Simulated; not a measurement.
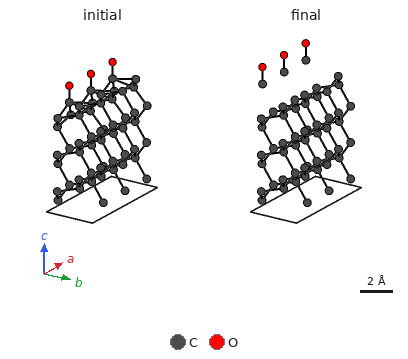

The structure of a slab of composition C$_{13}$O (cut from the Fd-3m phase) before (left) and after (right) a constrained relaxation, at one scale.

Style: ball-and-stick. Shown: the 3 × 1 repeat of the cell, outlined in the plane, without the vacuum, from a free direction.

Case: CO put at a hollow C-C-C site. The slab is the (1 1 0) face of C with CO on it. 6 atoms are held fixed.

Theory: DFT PBEsol, scalar-relativistic, plane waves, PAW. Settings: plane-wave cutoff 420 eV; k-point mesh 11 × 8 × 1; occupations gaussian; smearing width 0.05 eV; no spin polarisation; dipole correction; atoms relaxed in a fixed cell; force threshold 0.03 eV/Å; at most 70 steps.

> Describe what moved and what it gained.

The O atom moves most: 1.39 Å at 37° to the normal (+c side). Largest moves by element: O 1.39 Å, C 1.37 Å. The lattice vectors keep their values. Among the contacts that change: C–C 1.654 → 2.790 Å, C–C 1.805 → 2.825 Å, C–C 1.570 → 2.420 Å, C–C 1.599 → 2.378 Å. New near contacts form: C–C (1.93 → 1.52 Å). Near contacts open: C–C (1.65 → 2.79 Å). Bond angles that change, for instance: C–C–C 123.3° → 109.5°, C–C–C 100.0° → 110.4°, C–C–C 100.0° → 109.3°. The energy falls by 12.197 eV per cell of the calculation in 11 accepted moves (12 points after the start). Largest force component left free by the constraints: 9.4 eV/Å at the start, 0.021 eV/Å at the end. 1 step only repeated the SCF at the same geometry. Cost: 19 min on 1 thread of Intel(R) Xeon(R) Processor @ 2.50GHz (Skylake/Cascade Lake), with other jobs on the host, peak memory 0.56 GiB.

Limits of the set-up: the periodic images lie only 2.5 Å apart, so the values are limited by the cell's size.
